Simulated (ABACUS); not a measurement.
Run report: Pd, band-structure run

- system: Pd (1 atom in the cell)
- method: Kohn-Sham DFT of a periodic cell, rSCAN, SG15 ONCV 1.2 PBE, no spin polarisation (ABACUS 3.10.1)

The structure derives from an entry of the Crystallography Open Database. It belongs to a series of runs on one base structure; here: bands on the converged density.

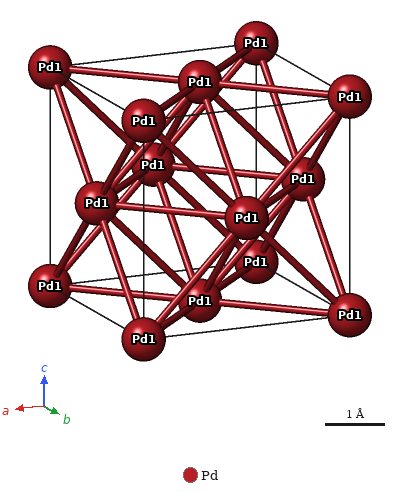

Fig. 1: The input geometry (ball-and-stick view of the cell 4 times as large as that of the calculation, set on its symmetry axes, seen at an oblique angle; atoms are numbered from 1 in the order of the input).

Results in brief

| quantity | value |
| --- | --- |
| outcome | converged |
| space group (tolerance 0.01 Å) | Fm-3m (225) |
| electrons treated | 18 |
| Fermi energy of the self-consistent step | 19.885 eV |
| hardware | 4 threads of Intel Xeon (Emerald Rapids), 16 GiB of memory available, shared host |
| wall time | 19 s (CPU time 75 s) |
| peak memory | 0.36 GiB |

The input
```
INPUT_PARAMETERS
suffix              Pd
calculation         nscf
basis_type          pw
pseudo_dir          ./
symmetry            -1
dft_functional      MGGA_X_RSCAN+MGGA_C_RSCAN
ecutwfc             95.0
pseudo_rcut         10
nspin               1
nbands              19
ks_solver           dav
smearing_method     fd
smearing_sigma      0.00367493
scf_thr             1e-08
scf_nmax            100
mixing_type         broyden
mixing_beta         0.7
mixing_tau          1
init_chg            file
pw_diag_thr         1e-07
out_band            1
kpar                4
```

File STRU
```
ATOMIC_SPECIES
Pd 106.4200 Pd_ONCV_PBE-1.2.upf

LATTICE_CONSTANT
1.8897261246

LATTICE_VECTORS
-1.9465000000 0.0000000000 1.9465000000
0.0000000000 1.9465000000 1.9465000000
-1.9465000000 1.9465000000 0.0000000000

ATOMIC_POSITIONS
Direct

Pd
0.0
1
0.0000000000 0.0000000000 0.0000000000 1 1 1
```

File KPT
```
K_POINTS
12
Line
0.00000000 0.00000000 0.00000000 10 // G
0.50000000 0.00000000 0.50000000 10 // X
0.50000000 0.25000000 0.75000000 10 // W
0.37500000 0.37500000 0.75000000 10 // K
0.00000000 0.00000000 0.00000000 10 // G
0.50000000 0.50000000 0.50000000 10 // L
0.62500000 0.25000000 0.62500000 10 // U
0.50000000 0.25000000 0.75000000 10 // W
0.50000000 0.50000000 0.50000000 10 // L
0.37500000 0.37500000 0.75000000 1 // K
0.62500000 0.25000000 0.62500000 10 // U
0.50000000 0.00000000 0.50000000 1 // X
```

Run as:
```bash
OMP_NUM_THREADS=1 mpirun -np 4 abacus > log
```

The program's output
```
ABACUS v3.10.1

               Atomic-orbital Based Ab-initio Computation at UStc

 ------------------------------------------------------------------------------------

 READING GENERAL INFORMATION
                           global_out_dir = OUT.Pd/
                           global_in_card = INPUT
                               pseudo_dir = ./
                              orbital_dir =
                                    DSIZE = 4
                                    GSIZE = 1

 READING UNITCELL INFORMATION
                                    ntype = 1
                  lattice constant (Bohr) = 1.88973
              lattice constant (Angstrom) = 1

 READING ATOM TYPE 1
                               atom label = Pd
                      L=0, number of zeta = 1
                      L=1, number of zeta = 1
                      L=2, number of zeta = 1
             number of atom for this type = 1

                        TOTAL ATOM NUMBER = 1
DIRECT COORDINATES
    atom                   x                   y                   z     mag                  vx                  vy                  vz
taud_Pd1            0.0000000000        0.0000000000        0.0000000000  0.0000        0.0000000000        0.0000000000        0.0000000000

                          Volume (Bohr^3) = 99.5382
                             Volume (A^3) = 14.75

 Lattice vectors: (Cartesian coordinate: in unit of a_0)
              -1.9465                  +0             +1.9465
                   +0             +1.9465             +1.9465
              -1.9465             +1.9465                  +0
 Reciprocal vectors: (Cartesian coordinate: in unit of 2 pi/a_0)
            -0.256871           -0.256871           +0.256871
            +0.256871           +0.256871           +0.256871
            -0.256871           +0.256871           -0.256871
 The esolver type has been set to : ksdft_pw

                PAO radial cut off (Bohr) = 10

 Read in pseudopotential file is Pd_ONCV_PBE-1.2.upf
                     pseudopotential type = NC
          exchange-correlation functional = PBE
                 nonlocal core correction = 0
                        valence electrons = 18
                                     lmax = 2
                           number of zeta = 0
                     number of projectors = 6
                           L of projector = 0
                           L of projector = 0
                           L of projector = 1
                           L of projector = 1
                           L of projector = 2
                           L of projector = 2
 XC functional updated to : MGGA_X_RSCAN+MGGA_C_RSCAN
          exchange-correlation functional = MGGA_X_RSCAN+MGGA_C_RSCAN
     initial pseudo atomic orbital number = 0

 SETUP THE ELECTRONS NUMBER
            electron number of element Pd = 18
      total electron number of element Pd = 18
            AUTOSET number of electrons:  = 18
                           occupied bands = 9
                                   NBANDS = 19
                                   NLOCAL = 9

%%%%%%%%%%%%%%%%%%%%%%%%%%%%%%%%%%%%%%%%%%%%%%%%%%%%%%%%%%%%%%%%%%%%%%%%%%%%%%%%%%%%%%%%%%%%%%%%%%%%%%%%%%
 Warning: the number of valence electrons in pseudopotential > 10 for Pd: [Kr] 4d10
 Pseudopotentials with additional electrons can yield (more) accurate outcomes, but may be less efficient.
 If you're confident that your chosen pseudopotential is appropriate, you can safely ignore this warning.
%%%%%%%%%%%%%%%%%%%%%%%%%%%%%%%%%%%%%%%%%%%%%%%%%%%%%%%%%%%%%%%%%%%%%%%%%%%%%%%%%%%%%%%%%%%%%%%%%%%%%%%%%%

 SETUP THE PLANE WAVE BASIS
 energy cutoff for charge/potential (unit:Ry) = 380
            fft grid for charge/potential = [ 36, 36, 36 ]
                        fft grid division = [ 1, 1, 1 ]
        big fft grid for charge/potential = [ 36, 36, 36 ]
                                     nbxx = 46656
                                     nrxx = 46656

 SETUP PLANE WAVES FOR CHARGE/POTENTIAL
                    number of plane waves = 12387
                         number of sticks = 703

 PARALLEL PW FOR CHARGE/POTENTIAL
     PROC   COLUMNS(POT)             PW
        1            703          12387
 --------------- sum -------------------
        1            703          12387
                            number of |g| = 175
                                  max |g| = 34.3111
                                  min |g| = 0

----------- Double Check Mixing Parameters Begin ------------
mixing_type: broyden
mixing_beta: 0.7
mixing_gg0: 1
mixing_gg0_min: 0.1
mixing_ndim: 8
----------- Double Check Mixing Parameters End ------------

 SETUP K-POINTS
                                    nspin = 1
                                   nkstot = 102
K-POINTS DIRECT COORDINATES
 KPOINTS    DIRECT_X    DIRECT_Y    DIRECT_Z  WEIGHT
       1  0.00000000  0.00000000  0.00000000  1.0000
       2  0.05000000  0.00000000  0.05000000  1.0000
       3  0.10000000  0.00000000  0.10000000  1.0000
       4  0.15000000  0.00000000  0.15000000  1.0000
       5  0.20000000  0.00000000  0.20000000  1.0000
       6  0.25000000  0.00000000  0.25000000  1.0000
       7  0.30000000  0.00000000  0.30000000  1.0000
       8  0.35000000  0.00000000  0.35000000  1.0000
       9  0.40000000  0.00000000  0.40000000  1.0000
      10  0.45000000  0.00000000  0.45000000  1.0000
      11  0.50000000  0.00000000  0.50000000  1.0000
      12  0.50000000  0.02500000  0.52500000  1.0000
      13  0.50000000  0.05000000  0.55000000  1.0000
      14  0.50000000  0.07500000  0.57500000  1.0000
      15  0.50000000  0.10000000  0.60000000  1.0000
      16  0.50000000  0.12500000  0.62500000  1.0000
      17  0.50000000  0.15000000  0.65000000  1.0000
      18  0.50000000  0.17500000  0.67500000  1.0000
      19  0.50000000  0.20000000  0.70000000  1.0000
      20  0.50000000  0.22500000  0.72500000  1.0000
      21  0.50000000  0.25000000  0.75000000  1.0000
      22  0.48750000  0.26250000  0.75000000  1.0000
      23  0.47500000  0.27500000  0.75000000  1.0000
      24  0.46250000  0.28750000  0.75000000  1.0000
      25  0.45000000  0.30000000  0.75000000  1.0000
      26  0.43750000  0.31250000  0.75000000  1.0000
      27  0.42500000  0.32500000  0.75000000  1.0000
      28  0.41250000  0.33750000  0.75000000  1.0000
      29  0.40000000  0.35000000  0.75000000  1.0000
      30  0.38750000  0.36250000  0.75000000  1.0000
[... 72 further k points ...]

           k-point number in this process = 26
       minimum distributed K point number = 25

[... K-POINTS CARTESIAN COORDINATES: 26 rows ...]

[... K-POINTS DIRECT COORDINATES: 26 rows ...]

 SETUP PLANE WAVES FOR WAVE FUNCTIONS
     energy cutoff for wavefunc (unit:Ry) = 95
              fft grid for wave functions = [ 36, 36, 36 ]
                    number of plane waves = 2085
                         number of sticks = 211

 PARALLEL PW FOR WAVE FUNCTIONS
     PROC   COLUMNS(POT)             PW
        1            211           2085
 --------------- sum -------------------
        1            211           2085

 SETUP NONLOCAL PSEUDOPOTENTIALS IN PLANE WAVE BASIS
 Pd non-local projectors:
 projector 1 L=0
 projector 2 L=0
 projector 3 L=1
 projector 4 L=1
 projector 5 L=2
 projector 6 L=2
      TOTAL NUMBER OF NONLOCAL PROJECTORS = 18

 Init Non-Local PseudoPotential table :
 Init Non-Local-Pseudopotential done.

                                     npwx = 1588

 -------------------------------------------
 NONSELF-CONSISTENT
 -------------------------------------------
                                 init_chg = file
 try to read charge from file
 Read in the charge density: OUT.Pd//Pd-CHARGE-DENSITY.restart
 try to read kinetic energy density from file
 Read in the kinetic energy density: OUT.Pd//Pd-TAU-DENSITY.restart

 PW ALGORITHM --------------- ION=   1  ELEC=   1--------------------------------
 k(1/102) Iter steps (avg)=12 threshold=1e-07
 k(2/102) Iter steps (avg)=15 threshold=1e-07
 k(3/102) Iter steps (avg)=12 threshold=1e-07
 k(4/102) Iter steps (avg)=13 threshold=1e-07
 k(5/102) Iter steps (avg)=18 threshold=1e-07
 k(6/102) Iter steps (avg)=18 threshold=1e-07
 k(7/102) Iter steps (avg)=13 threshold=1e-07
 k(8/102) Iter steps (avg)=18 threshold=1e-07
 k(9/102) Iter steps (avg)=22 threshold=1e-07
 k(10/102) Iter steps (avg)=19 threshold=1e-07
 k(11/102) Iter steps (avg)=20 threshold=1e-07
 k(12/102) Iter steps (avg)=20 threshold=1e-07
 k(13/102) Iter steps (avg)=22 threshold=1e-07
 k(14/102) Iter steps (avg)=23 threshold=1e-07
 k(15/102) Iter steps (avg)=24 threshold=1e-07
 k(16/102) Iter steps (avg)=22 threshold=1e-07
 k(17/102) Iter steps (avg)=24 threshold=1e-07
 k(18/102) Iter steps (avg)=22 threshold=1e-07
 k(19/102) Iter steps (avg)=23 threshold=1e-07
 k(20/102) Iter steps (avg)=22 threshold=1e-07
 k(21/102) Iter steps (avg)=20 threshold=1e-07
 k(22/102) Iter steps (avg)=20 threshold=1e-07
 k(23/102) Iter steps (avg)=19 threshold=1e-07
 k(24/102) Iter steps (avg)=19 threshold=1e-07
 k(25/102) Iter steps (avg)=21 threshold=1e-07
 k(26/102) Iter steps (avg)=21 threshold=1e-07
[... levels at 26 k points of this process ...]

 Density error is 0.00000000000
                          Error Threshold = 1.00000000000e-07
----------------------------------------------------------
     Energy           Rydberg                 eV
----------------------------------------------------------
 E_KohnSham     -253.4397724344      -3448.2250049316
 E_KS(sigma->0) -253.4389740453      -3448.2141422899
 E_Harris       -253.4397724344      -3448.2250049316
 E_band         -11.1948707130       -152.3140300702
 E_one_elec     -76.1401871948       -1035.9403926362
 E_Hartree      49.6207304607        675.1246731879
 E_xc           -24.9946844932       -340.0701288204
 E_Ewald        -201.9240344288      -2747.3174313795
 E_entropy(-TS) -0.0015967783        -0.0217252834
 E_descf        0.0000000000         0.0000000000
 E_exx          0.0000000000         0.0000000000
 E_Fermi        1.4742438512         20.0581166174
----------------------------------------------------------

 charge density convergence is achieved
 final etot is -3448.2250049 eV
 EFERMI = 20.058116617 eV

 STATE ENERGY(eV) AND OCCUPATIONS    NSPIN == 1
 1/26 kpoint (Cartesian) = 0.0000 0.0000 0.0000 (1471 pws)
       1       -66.9704      0.0196078
       2       -31.5648      0.0196078
       3       -31.5648      0.0196078
       4       -31.5648      0.0196078
       5        12.5733      0.0196078
       6        16.9006      0.0196078
       7        16.9006      0.0196078
       8        16.9006      0.0196078
       9        18.5247      0.0196078
      10        18.5247      0.0196078
      11        37.9996        0.00000
      12        42.9265        0.00000
      13        42.9265        0.00000
      14        42.9265        0.00000
      15        48.2336        0.00000
      16        51.4201        0.00000
      17        51.4201        0.00000
      18        51.4201        0.00000
      19        57.0061        0.00000

 2/26 kpoint (Cartesian) = -0.025687 0.0000 0.0000 (1511 pws)
       1       -66.9686      0.0196078
       2       -31.5750      0.0196078
       3       -31.5687      0.0196078
       4       -31.5687      0.0196078
       5        12.6997      0.0196078
       6        16.8317      0.0196078
       7        16.9576      0.0196078
       8        16.9576      0.0196078
       9        18.4538      0.0196078
      10        18.5520      0.0196078
      11        38.1325        0.00000
      12        42.4205        0.00000
      13        42.8400        0.00000
      14        42.8400        0.00000
      15        49.0986        0.00000
      16        50.8709        0.00000
      17        50.8709        0.00000
      18        51.5468        0.00000
      19        55.5383        0.00000

 3/26 kpoint (Cartesian) = -0.051374 0.0000 0.0000 (1523 pws)
       1       -66.9632      0.0196078
       2       -31.6048      0.0196078
       3       -31.5800      0.0196078
       4       -31.5800      0.0196078
       5        13.0682      0.0196078
       6        16.6363      0.0196078
       7        17.1269      0.0196078
       8        17.1269      0.0196078
       9        18.2589      0.0196078
      10        18.6317      0.0196078
      11        38.5099        0.00000
      12        41.4645        0.00000
      13        42.4780        0.00000
      14        42.4780        0.00000
      15        49.9752        0.00000
      16        49.9752        0.00000
      17        51.0066        0.00000
      18        51.9340        0.00000
      19        52.9021        0.00000

 4/26 kpoint (Cartesian) = -0.077061 0.0000 0.0000 (1535 pws)
       1       -66.9549      0.0196078
       2       -31.6506      0.0196078
       3       -31.5977      0.0196078
       4       -31.5977      0.0196078
       5        13.6373      0.0196078
       6        16.3441      0.0196078
       7        17.4029      0.0196078
       8        17.4029      0.0196078
       9        18.0002      0.0196078
      10        18.7577      0.0196078
      11        39.0739        0.00000
      12        40.5721        0.00000
      13        41.6443        0.00000
      14        41.6443        0.00000
      15        49.5935        0.00000
      16        49.5935        0.00000
      17        49.6712        0.00000
      18        52.6016        0.00000
      19        53.8225        0.00000

 5/26 kpoint (Cartesian) = -0.10275 0.0000 0.0000 (1535 pws)
       1       -66.9444      0.0196078
       2       -31.7078      0.0196078
       3       -31.6199      0.0196078
       4       -31.6199      0.0196078
       5        14.2985      0.0196078
       6        15.9946      0.0196078
       7        17.7752      0.0196078
       8        17.7752      0.0196078
       9        17.8143      0.0196078
      10        18.9195      0.0196078
      11        39.7432        0.00000
      12        39.8176        0.00000
      13        40.3431        0.00000
      14        40.3431        0.00000
      15        46.8377        0.00000
      16        49.9759        0.00000
      17        49.9759        0.00000
      18        53.5764        0.00000
      19        56.5341        0.00000

 6/26 kpoint (Cartesian) = -0.12844 0.0000 0.0000 (1523 pws)
       1       -66.9327      0.0196078
       2       -31.7702      0.0196078
       3       -31.6445      0.0196078
       4       -31.6445      0.0196078
       5        14.8037      0.0196078
       6        15.6288      0.0196078
       7        17.9799      0.0196078
       8        18.2259      0.0196078
       9        18.2259      0.0196078
      10        19.1032      0.0196078
      11        38.8053        0.00000
      12        38.8053        0.00000
      13        39.0018        0.00000
      14        40.4312        0.00000
      15        44.3829        0.00000
      16        51.0030        0.00000
      17        51.0030        0.00000
      18        54.8817        0.00000
      19        56.8148        0.00000

[... levels at 20 further k points ...]

 --------------------------------------------
 !FINAL_ETOT_IS -3448.225004931637 eV
 --------------------------------------------

 Output bands in file: OUT.Pd/BANDS_1.dat
```

Standard output
```
ABACUS v3.10.1

               Atomic-orbital Based Ab-initio Computation at UStc

 dft_functional readin is: MGGA_X_RSCAN+MGGA_C_RSCAN
 dft_functional in pseudopot file is: PBE
 Please make sure this is what you need

%%%%%%%%%%%%%%%%%%%%%%%%%%%%%%%%%%%%%%%%%%%%%%%%%%%%%%%%%%%%%%%%%%%%%%%%%%%%%%%%%%%%%%%%%%%%%%%%%%%%%%%%%
 Warning: the number of valence electrons in pseudopotential > 10 for Pd: [Kr] 4d10
 Pseudopotentials with additional electrons can yield (more) accurate outcomes, but may be less efficient.
 If you're confident that your chosen pseudopotential is appropriate, you can safely ignore this warning.
%%%%%%%%%%%%%%%%%%%%%%%%%%%%%%%%%%%%%%%%%%%%%%%%%%%%%%%%%%%%%%%%%%%%%%%%%%%%%%%%%%%%%%%%%%%%%%%%%%%%%%%%%

 UNIFORM GRID DIM        : 36 * 36 * 36
 UNIFORM GRID DIM(BIG)   : 36 * 36 * 36
func,idMGGA_X_RSCAN 493
func,idMGGA_C_RSCAN 494
 ---------------------------------------------------------
 ---------------------------------------------------------
 SPIN    KPOINTS         PROCESSORS  THREADS
 1       102             4           4
 ---------------------------------------------------------
 Use plane wave basis
 ---------------------------------------------------------
 ELEMENT NATOM       XC
 Pd      1
 ---------------------------------------------------------
 Initial plane wave basis and FFT box
 ---------------------------------------------------------
 -------------------------------------------
 NONSELF-CONSISTENT :
 -------------------------------------------
 START CHARGE      : file
 ITER       ETOT/eV          EDIFF/eV         DRHO         DKIN     TIME/s
 DA1     -3.44822500e+03   0.00000000e+00   0.0000e+00   0.0000e+00  18.40
```
